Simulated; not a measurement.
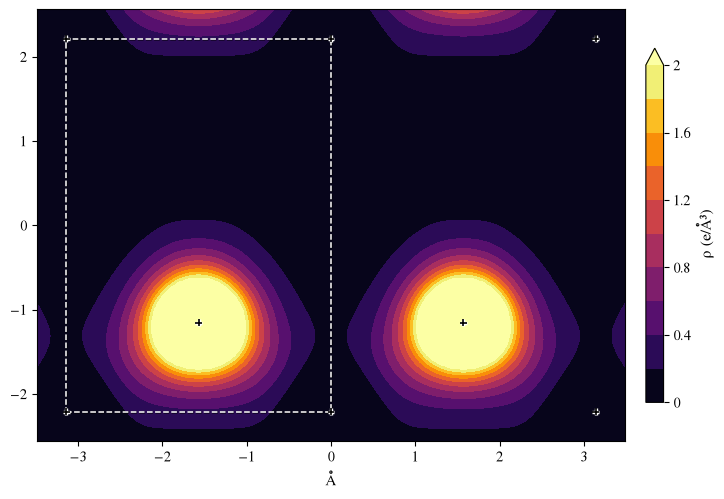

The valence electron density on a plane through atoms (crosses mark nuclei in the plane).

All numbers below come from an electronic-structure code, DFT r2SCAN, scalar-relativistic, plane waves, PAW.

Candidates:
A. Rh, a = 2.73 Å, b = 2.73 Å, c = 4.43 Å, α = 90.00°, β = 90.00°, γ = 120.00°. Space group P6₃/mmc; a cell that goes back to a database of computed crystals (as listed there, or changed since), not necessarily the ambient phase; computed pressure about −10 GPa in this cell; computed without spin polarisation.
B. AlGaN₂, a = 3.14 Å, b = 3.14 Å, c = 4.42 Å, α = 90.00°, β = 90.00°, γ = 90.00°. Space group P-4m2; a cell that goes back to a database of computed crystals (as listed there, or changed since), not necessarily the ambient phase.
C. AlNi, a = 2.86 Å, b = 2.86 Å, c = 2.87 Å, α = 90.00°, β = 90.00°, γ = 89.99°. Space group P4/mmm; a cell that goes back to a database of computed crystals (as listed there, or changed since), not necessarily the ambient phase; computed without spin polarisation.

Which candidate gave the map?

Candidate B: AlGaN₂ on the (100) plane of the conventional cell, which holds Al and N. Al–N (1.89 Å): the density is about 0.7 e/Å³ at the midpoint.

Wall time of the runs: r2SCAN single point (2 runs, 2 to 4 atoms), 6.1 to 20 s each; r2SCAN cell relaxation (2 atoms), 2 min. They ran on one thread of various Intel Xeon processors. The times give a sense of scale, and aren't a controlled comparison. The hosts were shared, so the times are rough. The program was a development build.
